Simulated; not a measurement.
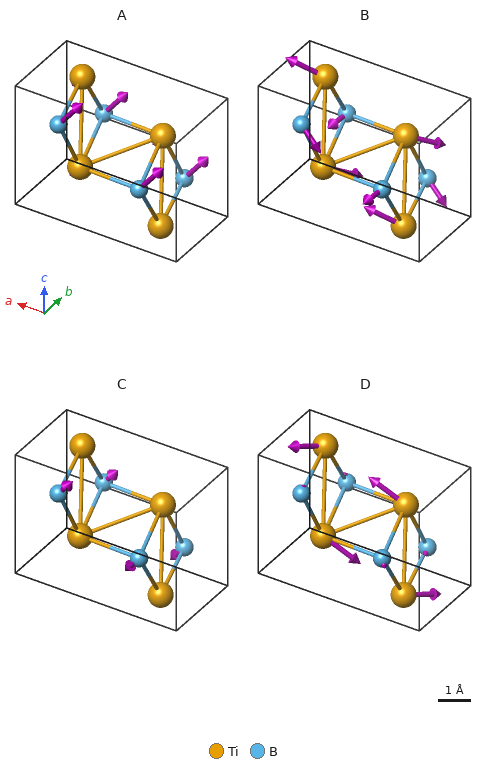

Four optical modes of solid TiB at the zone centre, in no order. Displacements are drawn as purple arrows; their common scale and sign are arbitrary. Style: ball-and-stick. Shown: the cell of the calculation, from a free direction.

Method: DFT PBE, scalar-relativistic, plane waves, PAW. Settings: plane-wave cutoff 420 eV; k-point mesh 6 × 12 × 8; occupations fermi dirac; smearing width 0.15 eV; no spin polarisation.

The frequencies depend somewhat on the k-mesh and the smearing.

**Rank the modes by frequency, softest first.**

B (242 cm⁻¹), D (309 cm⁻¹), A (494 cm⁻¹), C (769 cm⁻¹). B, B₁u: The kinetic energy is shared as Ti 89 %, B 11 %. D, A_g: Atoms of one kind move against one another, with no net shift of any sublattice. A, B₂u: The B sublattice moves against the Ti sublattice, along b; the kinetic energy is shared as B 82 %, Ti 18 %. C, B₃g: The Ti atoms hardly move; all motion is along b; atoms of one kind move against one another, with no net shift of their sublattice; it stretches short B–B bonds (1.81 Å). The crystal is metallic in this run.

Cost: the PBE phonon run behind this took 30 min on one thread of Intel Xeon at 2.5 GHz (Skylake/Cascade Lake), with a peak memory of 2 GiB. Command: `dft run input.yaml --threads 1 --pin off --max-ram 2560MiB --backend cpu --events-out ev --progress --plain --runs-dir out`. The host was shared, and the program was a development build.
